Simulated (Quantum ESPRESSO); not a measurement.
Single-point calculation, with input and output: TiRh (part 2 of 2)

Continued. System: TiRh (2 atoms in the cell). Method: Kohn-Sham DFT of a periodic cell, PBEsol, GBRV 1.5 PBEsol, no spin polarisation (Quantum ESPRESSO 7.5); cutoff 612.26 eV, 9×9×8 k-mesh, fermi-dirac of 0.05 eV. The structure derives from an entry of the Crystallography Open Database. The volume is scaled by 0.98.

Geometry of the input (Å; fractional positions):
```
2.9679  0.0000  0.0000
0.0000  2.9679  0.0000
0.0000  0.0000  3.3275
Rh 0.0000  0.0000  0.0000
Ti 0.5000  0.5000  0.5000
```

**Log, continued**
```
   -38.8508 -28.4589 -28.4453 -28.3912 -15.2492 -15.1825 -15.0519  13.0743
    13.8350  14.7412  15.5541  15.8952  16.0727  18.0102  18.3459  19.5288
    19.9203  20.8745  21.8894  28.7675  31.8604

          k = 0.0000 0.2222-0.4460 (  1008 PWs)   bands (ev):

   -38.8498 -28.4584 -28.4511 -28.3906 -15.2635 -15.1813 -15.0516  13.3738
    13.8081  14.8435  15.6031  15.8716  16.5445  17.4084  18.2604  19.8088
    20.2351  20.6205  20.9058  29.8709  30.7410

          k = 0.0000 0.3333 0.0000 (  1010 PWs)   bands (ev):

   -38.8464 -28.5031 -28.4099 -28.3900 -15.3036 -15.1550 -15.0479  12.7691
    13.9380  14.4155  15.3556  15.9970  16.3758  17.9312  18.6127  19.3245
    19.6770  20.2532  23.2602  29.9591  32.7870

          k = 0.0000 0.3333 0.1115 (  1000 PWs)   bands (ev):

   -38.8451 -28.5040 -28.4159 -28.3895 -15.2997 -15.1675 -15.0469  12.8601
    13.9607  14.4883  15.4467  15.7705  16.3174  18.1119  18.5118  19.3935
    19.6504  20.5347  23.4318  28.4942  32.9869

          k = 0.0000 0.3333 0.2230 (   999 PWs)   bands (ev):

   -38.8419 -28.5062 -28.4305 -28.3882 -15.2903 -15.1977 -15.0445  13.0159
    13.8091  14.9773  15.4410  15.8050  15.9880  18.3722  18.5036  19.5148
    19.7842  20.9468  23.3399  27.0028  31.5804

          k = 0.0000 0.3333 0.3345 (   995 PWs)   bands (ev):

   -38.8387 -28.5083 -28.4452 -28.3868 -15.2802 -15.2285 -15.0421  13.1345
    13.5320  15.2605  15.5786  15.7584  16.4534  18.2128  18.7887  19.4902
    20.3589  21.0841  22.0752  27.1886  29.9012

          k = 0.0000 0.3333-0.4460 (  1004 PWs)   bands (ev):

   -38.8373 -28.5091 -28.4514 -28.3863 -15.2751 -15.2421 -15.0411  13.2585
    13.3223  15.3052  15.3088  16.0763  17.3208  17.6084  18.8701  19.8864
    20.8416  20.8702  21.0211  27.8749  28.8793

          k = 0.0000 0.4444 0.0000 (  1010 PWs)   bands (ev):

   -38.8398 -28.5328 -28.4060 -28.3868 -15.3732 -15.1526 -15.0442  13.5586
    14.3784  14.9233  15.2334  15.8560  16.5813  17.4250  18.1727  18.9763
    19.5893  19.9793  22.2122  32.2579  33.2562

          k = 0.0000 0.4444 0.1115 (  1003 PWs)   bands (ev):

   -38.8382 -28.5341 -28.4127 -28.3864 -15.3677 -15.1637 -15.0427  13.5358
    14.2586  14.6295  15.6922  15.8698  16.2715  17.7091  18.2019  19.3523
    19.6488  20.2101  22.2022  30.1567  31.9567

          k = 0.0000 0.4444 0.2230 (   999 PWs)   bands (ev):

   -38.8345 -28.5374 -28.4288 -28.3852 -15.3545 -15.1904 -15.0392  13.3664
    13.6753  15.2551  15.3583  15.7216  16.7661  18.2991  18.3213  19.6612
    20.0775  20.6950  22.0606  28.0883  29.9135

          k = 0.0000 0.4444 0.3345 (   998 PWs)   bands (ev):

   -38.8307 -28.5406 -28.4449 -28.3840 -15.3412 -15.2171 -15.0356  13.1457
    13.2804  15.0909  15.2917  16.2647  17.6479  18.5625  18.8445  19.3877
    20.7224  21.0801  21.4971  26.9578  28.3994

          k = 0.0000 0.4444-0.4460 (   998 PWs)   bands (ev):

   -38.8292 -28.5420 -28.4516 -28.3835 -15.3357 -15.2281 -15.0342  13.0427
    13.1540  15.0022  15.1251  16.9386  17.9411  18.6713  19.1384  19.2670
    20.9044  21.0211  21.1764  26.7378  27.7869

          k = 0.1111 0.1111 0.0000 (  1001 PWs)   bands (ev):

   -38.8619 -28.4190 -28.4164 -28.4142 -15.1605 -15.1011 -15.0920  11.2798
    13.2637  13.4190  15.5966  16.0116  16.3259  18.7541  19.4070  19.9025
    20.3014  21.0470  26.4547  27.6627  28.0833

          k = 0.1111 0.1111 0.1115 (  1005 PWs)   bands (ev):

   -38.8611 -28.4241 -28.4156 -28.4136 -15.1779 -15.0994 -15.0926  11.5239
    13.4252  13.5096  15.5873  15.8789  16.4246  18.6237  19.3354  19.6159
    20.5002  20.7006  25.3971  28.2691  28.5028

          k = 0.1111 0.1111 0.2230 (   998 PWs)   bands (ev):

   -38.8591 -28.4353 -28.4137 -28.4132 -15.2190 -15.0962 -15.0942  12.1891
    13.7553  13.8365  15.5580  15.7592  16.4269  18.3019  18.9688  19.5822
    19.9882  20.5080  23.4499  29.5972  29.7330

          k = 0.1111 0.1111 0.3345 (  1008 PWs)   bands (ev):

   -38.8572 -28.4461 -28.4130 -28.4118 -15.2592 -15.0958 -15.0934  13.0331
    14.0599  14.2166  15.5022  15.9013  16.2986  17.9707  18.3127  19.3727
    19.8428  20.3525  21.8049  30.9897  31.4893

          k = 0.1111 0.1111-0.4460 (  1010 PWs)   bands (ev):

   -38.8564 -28.4506 -28.4129 -28.4111 -15.2758 -15.0965 -15.0924  13.5145
    14.2166  14.2485  15.4588  16.2315  16.2906  17.6517  17.8320  19.1328
    20.2138  20.2784  21.0085  32.0195  32.9256

          k = 0.1111 0.2222 0.0000 (  1008 PWs)   bands (ev):

   -38.8528 -28.4563 -28.4139 -28.4114 -15.1918 -15.1563 -15.0894  11.9867
    13.5978  13.8937  15.3688  16.0821  16.1110  18.6830  19.1956  19.4318
    19.6965  20.8860  25.6359  28.0536  29.3456

          k = 0.1111 0.2222 0.1115 (  1005 PWs)   bands (ev):

   -38.8517 -28.4564 -28.4192 -28.4108 -15.1918 -15.1694 -15.0890  12.1968
    13.7298  13.9919  15.3449  15.7836  16.2043  18.6762  19.0963  19.4333
    19.7963  20.7308  25.8759  27.0511  29.6334

          k = 0.1111 0.2222 0.2230 (  1007 PWs)   bands (ev):

   -38.8492 -28.4568 -28.4317 -28.4096 -15.2110 -15.1819 -15.0878  12.7350
    13.9434  14.3633  15.3151  15.5473  15.9959  18.6257  18.8928  19.4924
    19.7946  20.5853  24.3865  27.5397  30.4649

          k = 0.1111 0.2222 0.3345 (  1007 PWs)   bands (ev):

   -38.8467 -28.4570 -28.4444 -28.4084 -15.2446 -15.1800 -15.0865  13.3337
    14.0223  14.7203  15.3000  15.7263  15.8959  18.2161  18.5521  19.3937
    20.3220  20.3970  22.5689  28.8619  31.6160

          k = 0.1111 0.2222-0.4460 (  1004 PWs)   bands (ev):

   -38.8457 -28.4566 -28.4501 -28.4079 -15.2588 -15.1789 -15.0859  13.6769
    13.9221  14.7888  15.2831  15.6501  16.6530  17.4525  18.5035  19.3148
    20.2719  21.0229  21.4767  29.9202  30.7872

          k = 0.1111 0.3333 0.0000 (  1012 PWs)   bands (ev):

   -38.8424 -28.5024 -28.4082 -28.4070 -15.2977 -15.1515 -15.0821  12.9241
    14.0302  14.4469  15.1739  15.9223  16.0962  18.2351  18.8220  19.1876
    19.7267  20.5132  23.5372  30.1345  31.0461

          k = 0.1111 0.3333 0.1115 (  1004 PWs)   bands (ev):

   -38.8411 -28.5031 -28.4142 -28.4065 -15.2944 -15.1643 -15.0813  13.0468
    14.1166  14.4612  15.2203  15.6887  16.0376  18.3726  18.8357  19.3845
    19.6718  20.5661  23.8071  28.5774  31.1991

          k = 0.1111 0.3333 0.2230 (  1005 PWs)   bands (ev):

   -38.8379 -28.5047 -28.4288 -28.4052 -15.2862 -15.1951 -15.0793  13.2576
    14.0046  14.9001  15.3099  15.4887  15.8497  18.5510  18.8086  19.4567
    20.0612  20.6782  23.9532  26.9888  31.4785

          k = 0.1111 0.3333 0.3345 (  1007 PWs)   bands (ev):

   -38.8347 -28.5063 -28.4435 -28.4039 -15.2776 -15.2262 -15.0772  13.3828
    13.7348  15.1232  15.3134  15.7808  16.2645  18.2438  18.9964  19.3448
    20.5954  20.8593  22.8987  27.1811  29.9303

          k = 0.1111 0.3333-0.4460 (  1004 PWs)   bands (ev):

   -38.8334 -28.5069 -28.4496 -28.4033 -15.2735 -15.2397 -15.0763  13.4723
    13.5570  15.1480  15.1482  16.0226  17.3269  17.4206  19.0633  19.4039
    20.4470  21.6351  21.8377  27.8876  28.8927

          k = 0.1111 0.4444 0.0000 (  1012 PWs)   bands (ev):

   -38.8357 -28.5324 -28.4044 -28.4042 -15.3661 -15.1484 -15.0773  13.6906
    14.4039  14.5867  15.0683  16.0124  16.1066  17.9021  18.7892  18.8841
    19.8087  20.1762  22.2558  32.3547  32.5517

          k = 0.1111 0.4444 0.1115 (  1003 PWs)   bands (ev):

   -38.8341 -28.5334 -28.4110 -28.4036 -15.3615 -15.1601 -15.0761  13.7266
    14.2878  14.5170  15.1453  15.8360  16.2955  18.0909  18.5484  19.1182
    20.0680  20.4314  22.3208  30.1534  31.9167

          k = 0.1111 0.4444 0.2230 (  1008 PWs)   bands (ev):

   -38.8305 -28.5360 -28.4269 -28.4023 -15.3504 -15.1880 -15.0735  13.5791
    13.8321  15.0476  15.1445  15.5410  16.7884  18.4114  18.5839  19.2147
    20.6767  20.8321  22.4365  28.0660  29.9044

          k = 0.1111 0.4444 0.3345 (  1001 PWs)   bands (ev):

   -38.8269 -28.5385 -28.4427 -28.4009 -15.3392 -15.2158 -15.0711  13.3172
    13.5418  14.9342  15.1468  16.2249  17.4682  18.4053  18.9590  19.1033
    20.8722  21.4022  22.3141  26.8974  28.3684

          k = 0.1111 0.4444-0.4460 (  1002 PWs)   bands (ev):

   -38.8253 -28.5396 -28.4493 -28.4004 -15.3346 -15.2272 -15.0700  13.2024
    13.4462  14.8675  15.0269  16.9727  17.8013  18.1634  18.9146  19.2598
    20.7785  21.9063  21.9268  26.6760  27.7309

          k = 0.2222 0.2222 0.0000 (  1019 PWs)   bands (ev):

   -38.8432 -28.4558 -28.4508 -28.4092 -15.1912 -15.1700 -15.1499  12.5519
    13.8220  14.3616  15.0457  15.8645  15.8973  19.0815  19.0854  19.1591
    19.4157  21.0980  25.8784  27.8852  29.0869

          k = 0.2222 0.2222 0.1115 (  1010 PWs)   bands (ev):

   -38.8420 -28.4549 -28.4513 -28.4148 -15.1883 -15.1711 -15.1636  12.7747
    14.0040  14.4052  15.0233  15.5868  15.7879  19.0579  19.1334  19.4331
    19.5519  20.7382  26.4479  27.6141  28.0328

          k = 0.2222 0.2222 0.2230 (  1004 PWs)   bands (ev):

   -38.8392 -28.4527 -28.4526 -28.4283 -15.2001 -15.1779 -15.1736  13.3317
    14.4658  14.5175  14.9701  15.2767  15.4338  19.0031  19.0091  19.7939
    20.0386  20.1527  25.4234  27.7541  28.4015

          k = 0.2222 0.2222 0.3345 (  1005 PWs)   bands (ev):

   -38.8364 -28.4537 -28.4505 -28.4419 -15.2331 -15.1761 -15.1707  13.8574
    14.5747  14.6478  14.9109  15.2154  15.7976  18.3455  18.9768  19.4354
    20.0136  21.0458  23.5456  29.1291  29.2942

          k = 0.2222 0.2222-0.4460 (  1022 PWs)   bands (ev):

   -38.8352 -28.4540 -28.4496 -28.4478 -15.2470 -15.1771 -15.1674  14.0438
    14.4585  14.7168  14.8754  15.2019  16.7816  17.4115  19.0847  19.0877
    20.0855  22.0233  22.2538  29.8536  30.8713

          k = 0.2222 0.3333 0.0000 (  1002 PWs)   bands (ev):

   -38.8323 -28.5007 -28.4500 -28.4038 -15.2832 -15.1677 -15.1426  13.1734
    13.9469  14.7980  14.9141  15.4930  16.0825  18.7512  19.2104  19.3452
    19.6921  20.9638  24.0054  28.8528  30.7016

          k = 0.2222 0.3333 0.1115 (  1013 PWs)   bands (ev):

   -38.8310 -28.5008 -28.4495 -28.4098 -15.2810 -15.1677 -15.1558  13.3729
    14.1293  14.7537  14.8764  15.3249  15.9423  18.9290  19.0278  19.6127
    19.8987  20.7146  24.4826  28.8061  29.0243

          k = 0.2222 0.3333 0.2230 (  1004 PWs)   bands (ev):

   -38.8278 -28.5010 -28.4482 -28.4245 -15.2760 -15.1884 -15.1664  13.7575
    14.5655  14.6641  14.8953  15.0643  15.7559  18.8111  19.1815  19.5015
    20.3812  20.8142  25.1748  26.9851  29.2068

          k = 0.2222 0.3333 0.3345 (  1014 PWs)   bands (ev):

   -38.8247 -28.5013 -28.4469 -28.4391 -15.2713 -15.2203 -15.1653  13.8638
    14.4339  14.7911  14.8521  15.7590  15.8857  18.2577  19.0834  19.5506
    20.2909  21.8186  24.2008  27.2381  29.7891

          k = 0.2222 0.3333-0.4460 (  1014 PWs)   bands (ev):

   -38.8234 -28.5014 -28.4463 -28.4452 -15.2693 -15.2336 -15.1647  13.8248
    14.3978  14.7879  14.8049  15.8484  17.0383  17.3111  18.9959  19.5807
    20.2867  22.8570  22.9501  28.0118  28.9966

          k = 0.2222 0.4444 0.0000 (  1014 PWs)   bands (ev):

   -38.8252 -28.5313 -28.4479 -28.4002 -15.3482 -15.1605 -15.1379  13.6132
    13.8718  14.6960  15.1237  15.1771  16.8626  18.6496  19.0111  19.7487
    20.1049  20.6282  22.3284  30.2640  32.0394

          k = 0.2222 0.4444 0.1115 (  1015 PWs)   bands (ev):

   -38.8238 -28.5316 -28.4472 -28.4066 -15.3458 -15.1620 -15.1491  13.7302
    14.0349  14.6479  14.8846  15.2673  16.8328  18.7493  18.9284  19.3079
    20.6445  20.8734  22.6405  30.0220  30.5301

          k = 0.2222 0.4444 0.2230 (  1011 PWs)   bands (ev):

   -38.8204 -28.5324 -28.4455 -28.4218 -15.3399 -15.1831 -15.1588  13.7655
    14.3869  14.5911  14.9359  15.1756  16.8684  18.5978  18.8895  19.2500
    20.8132  21.7576  23.3244  28.0783  29.9117

          k = 0.2222 0.4444 0.3345 (  1016 PWs)   bands (ev):

   -38.8170 -28.5332 -28.4437 -28.4370 -15.3341 -15.2126 -15.1598  13.6638
    14.3045  14.5732  14.8954  16.0090  17.1003  18.1769  18.6812  19.5631
    20.8097  22.6557  23.7306  26.7846  28.3512

          k = 0.2222 0.4444-0.4460 (  1008 PWs)   bands (ev):

   -38.8156 -28.5335 -28.4435 -28.4428 -15.3317 -15.2249 -15.1601  13.6071
    14.2666  14.5479  14.7919  17.0216  17.3161  17.4004  18.6076  19.7020
    20.7807  23.3743  23.3916  26.5676  27.6314

          k = 0.3333 0.3333 0.0000 (  1010 PWs)   bands (ev):

   -38.8208 -28.5006 -28.4967 -28.3987 -15.2733 -15.2572 -15.1325  13.2352
    13.6668  14.4730  14.9084  15.8209  16.7406  19.0807  19.5415  19.6903
    19.9796  21.1867  23.5747  27.9264  31.7162

          k = 0.3333 0.3333 0.1115 (  1024 PWs)   bands (ev):

   -38.8195 -28.4995 -28.4967 -28.4048 -15.2715 -15.2588 -15.1464  13.4323
    13.8739  14.4738  14.8062  15.7936  16.4761  18.9627  19.4556  19.7272
    20.6011  20.8319  24.2668  27.8990  29.5290

          k = 0.3333 0.3333 0.2230 (  1015 PWs)   bands (ev):

   -38.8164 -28.4970 -28.4967 -28.4195 -15.2670 -15.2626 -15.1798  13.8195
    14.4870  14.5457  14.6235  15.7099  15.9912  18.7382  19.1788  19.9372
    20.4452  21.7079  25.6685  27.2499  27.9050

          k = 0.3333 0.3333 0.3345 (  1013 PWs)   bands (ev):

   -38.8133 -28.4966 -28.4944 -28.4341 -15.2665 -15.2625 -15.2130  14.0472
    14.4818  14.5213  15.5936  15.6543  15.7428  18.1423  18.8753  20.1735
    20.3084  22.8685  25.4130  27.2772  28.0679

          k = 0.3333 0.3333-0.4460 (  1024 PWs)   bands (ev):

   -38.8120 -28.4966 -28.4933 -28.4401 -15.2681 -15.2606 -15.2268  14.0934
    14.4270  14.5446  15.5325  15.6823  16.7510  17.2856  18.7570  20.2733
    20.2806  23.9914  24.0707  28.3396  28.7451

          k = 0.3333 0.4444 0.0000 (  1027 PWs)   bands (ev):

   -38.8133 -28.5302 -28.4974 -28.3955 -15.3279 -15.2539 -15.1259  13.1897
    13.4882  14.3307  14.5316  16.3465  17.8957  18.9446  19.7404  20.1471
    20.5592  21.0651  22.1768  28.5190  30.2507

          k = 0.3333 0.4444 0.1115 (  1021 PWs)   bands (ev):

   -38.8120 -28.5297 -28.4964 -28.4015 -15.3279 -15.2551 -15.1400  13.3213
    13.7387  14.3320  14.5162  16.2591  17.6219  18.8583  19.4229  19.8419
    20.9379  21.4730  22.8754  28.4911  30.2037

          k = 0.3333 0.4444 0.2230 (  1019 PWs)   bands (ev):

   -38.8089 -28.5284 -28.4941 -28.4162 -15.3281 -15.2579 -15.1740  13.6144
    14.3214  14.3485  14.6551  15.9817  17.1354  18.6160  18.8216  19.9956
    20.8778  22.7311  24.1526  28.2754  28.6616

          k = 0.3333 0.4444 0.3345 (  1011 PWs)   bands (ev):

   -38.8058 -28.5271 -28.4918 -28.4308 -15.3284 -15.2604 -15.2081  13.8952
    14.3058  14.4838  15.6122  15.6679  16.8551  18.0284  18.5060  20.2025
    20.8564  23.9451  25.2731  26.8487  28.4555

          k = 0.3333 0.4444-0.4460 (  1008 PWs)   bands (ev):

   -38.8045 -28.5265 -28.4908 -28.4369 -15.3285 -15.2611 -15.2224  14.0622
    14.2145  14.5465  15.4271  16.6548  16.7864  17.2635  18.4149  20.2932
    20.8494  24.9386  25.0268  26.6998  27.6938

          k = 0.4444 0.4444 0.0000 (  1026 PWs)   bands (ev):

   -38.8054 -28.5298 -28.5292 -28.3924 -15.3157 -15.3132 -15.1180  12.8952
    13.3037  14.1256  14.1781  17.4765  18.6910  19.5608  19.7907  20.2434
    21.0834  21.2561  21.5491  27.7602  29.0450

          k = 0.4444 0.4444 0.1115 (  1019 PWs)   bands (ev):

   -38.8042 -28.5286 -28.5282 -28.3982 -15.3172 -15.3152 -15.1331  13.0438
    13.5680  14.1503  14.1982  17.4125  18.3628  19.0594  19.1764  20.2883
    21.1018  22.0258  22.5939  27.6910  29.0011

          k = 0.4444 0.4444 0.2230 (  1020 PWs)   bands (ev):

   -38.8013 -28.5258 -28.5257 -28.4125 -15.3208 -15.3201 -15.1695  13.4154
    14.2044  14.2279  14.3789  17.1426  17.5080  18.4569  18.6290  20.4046
    21.0885  23.5626  24.2288  27.5306  28.8958

          k = 0.4444 0.4444 0.3345 (  1015 PWs)   bands (ev):

   -38.7984 -28.5233 -28.5229 -28.4267 -15.3250 -15.3244 -15.2057  13.8172
    14.3188  14.3437  15.4386  16.6956  16.8261  17.9838  18.1654  20.5285
    21.0977  25.0861  26.0126  27.3344  27.8202

          k = 0.4444 0.4444-0.4460 (   992 PWs)   bands (ev):

   -38.7972 -28.5223 -28.5217 -28.4325 -15.3270 -15.3258 -15.2207  14.0124
    14.3379  14.4100  16.3109  16.4727  16.5747  17.3022  18.1046  20.5825
    21.1028  26.1928  26.5743  27.5425  27.7009

     the Fermi energy is    18.3119 ev

!    total energy              =    -290.41678388 Ry
     estimated scf accuracy    <          1.3E-10 Ry
     smearing contrib. (-TS)   =      -0.00149514 Ry
     internal energy E=F+TS    =    -290.41528874 Ry

     The total energy is F=E-TS. E is the sum of the following terms:
     one-electron contribution =     -62.33744505 Ry
     hartree contribution      =      48.81416677 Ry
     xc contribution           =     -47.69972613 Ry
     ewald contribution        =    -229.19228432 Ry

     convergence has been achieved in  14 iterations

     negative rho (up, down):  5.636E-02 0.000E+00

     Forces acting on atoms (cartesian axes, Ry/au):

     atom    1 type  1   force =     0.00000000    0.00000000    0.00000000
     atom    2 type  2   force =     0.00000000    0.00000000    0.00000000

     Total force =     0.000000     Total SCF correction =     0.000000

     Computing stress (Cartesian axis) and pressure

     negative rho (up, down):  5.636E-02 0.000E+00
          total   stress  (Ry/bohr**3)                   (kbar)     P=      -28.92
  -0.00026734   0.00000000   0.00000000          -39.33        0.00        0.00
   0.00000000  -0.00026734   0.00000000            0.00      -39.33        0.00
   0.00000000   0.00000000  -0.00005514            0.00        0.00       -8.11

=------------------------------------------------------------------------------=
   JOB DONE.
=------------------------------------------------------------------------------=
```

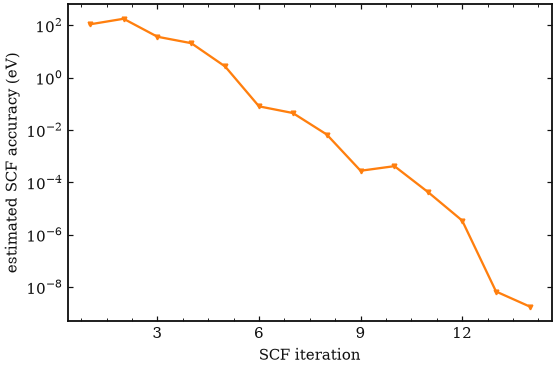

*Convergence of the self-consistent field: estimated SCF accuracy against the iteration.*

The field takes 14 iterations in all.

**Summary**

```json
{"quantity": "outcome", "value": "converged"}
{"quantity": "space group (tolerance 0.01 Å)", "value": "P4/mmm (123)"}
{"quantity": "electrons treated", "value": "27"}
{"quantity": "free energy", "value": "−3951.3216 eV"}
{"quantity": "Fermi energy", "value": "18.312 eV"}
{"quantity": "gap on the k-point mesh", "value": "none (metallic)"}
{"quantity": "pressure", "value": "−2.89 GPa"}
{"quantity": "largest force (length of the vector)", "value": "under 0.001 eV/Å"}
{"quantity": "wall time", "value": "17 s (CPU time 34 s)"}
{"quantity": "peak memory", "value": "0.28 GiB"}
```

Notes on the run: negative rho.

Hardware: 2 MPI ranks of Arm Neoverse V2. The host was shared with other jobs.
